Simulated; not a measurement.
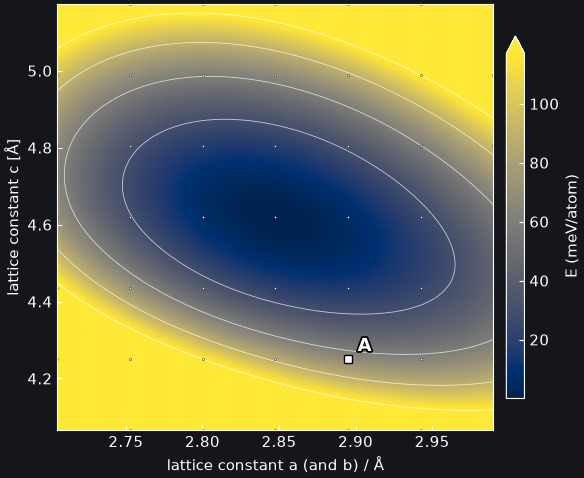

TiAl (P-6m2, No. 187; 2 atoms in the cell). 
- The energy is mapped over the lattice constants a and c of the conventional cell.
- Coordinates scanned: (1) lattice constant a (and b); (2) lattice constant c.
- Nothing is relaxed (symmetry fixes all fractional coordinates).
- Grid: 7 × 7 points.
- Energies are in meV/atom, from the lowest grid point.
- Computed with DFT PBEsol, scalar-relativistic, plane waves, PAW. Settings: cutoff 520 eV, k-mesh 18×18×10 in the order of the run's cell vectors, gaussian smearing 0.15 eV, no spin polarisation.

In the figure: a smooth colour map with a few white contour lines, dots at the grid points, one colour for all values above the top of the scale, the point A. Between grid points the surface is interpolated.

### Which way does the force act at A, and how strong is it?

A, at lattice constant a (and b) = 2.895 Å, lattice constant c = 4.250 Å, is not a stationary point. The computed force is 240 meV/atom for each Å towards larger values of lattice constant a (and b) and 420 meV/atom for each Å towards larger values of lattice constant c.

PAW datasets: the set soft_1.

A run of the calculation behind this (2 atoms in its input) took 16 min of wall time on one thread of Arm Neoverse N1. Command: `dft run input.yaml --threads 1 --pin off --max-ram 2048MiB --backend cpu --events-out ev --progress --plain --runs-dir out`. The host was shared, and the program was a development build.
